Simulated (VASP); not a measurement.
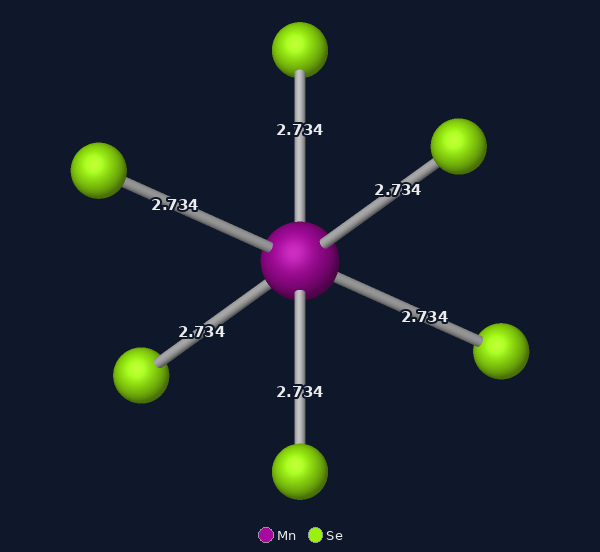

The surroundings of site Mn1 (at 0.000, 0.000, 0.000) in MnSe in space group Fm-3m, with bond lengths in Å.

Source of the atomic positions: a cell listed in the Materials Project, as set up for an electronic-structure calculation.

```
Se Mn
1.0
     5.46858    0.00000    0.00000
     0.00000    5.46858    0.00000
     0.00000    0.00000    5.46858
Se Mn
4 4
Direct
  0.50000 0.00000 0.00000
  0.50000 0.50000 0.50000
  0.00000 0.00000 0.50000
  0.00000 0.50000 0.00000
  0.00000 0.00000 0.00000
  0.00000 0.50000 0.50000
  0.50000 0.00000 0.50000
  0.50000 0.50000 0.00000
```

Bond valence s = exp((R0 − d)/b), R0 fitted to published crystal structures with b = 0.37 Å; R0 in Å: Mn2+–Se 2.310.

> Calculate the bond-valence sum of Mn1 from the bonds drawn.

6 × 0.318 = 1.91 v.u., against a formal valence of 2: a close match.

> And over the whole structure?

```
site              x, y, z  formal valence  bond-valence sum  difference
 Se1  0.500, 0.000, 0.000              −2              1.92       -0.08
 Mn1  0.000, 0.000, 0.000              +2              1.92       -0.08
```

These sums include all anions within 5 Å. The global instability index (root mean square of the differences over all atoms) is 0.08 v.u.: little strain. The cell was not relaxed for this table, and a volume that is off by a few per cent shifts all sums together.

Timing: the PBE single point behind this (2 atoms in its input) took 49 s of wall time on one MPI rank of Intel Xeon Platinum 8488C (Sapphire Rapids). Command: `mpirun -np 1 vasp_std > vasp.out`. The host was shared, so the time is rough.
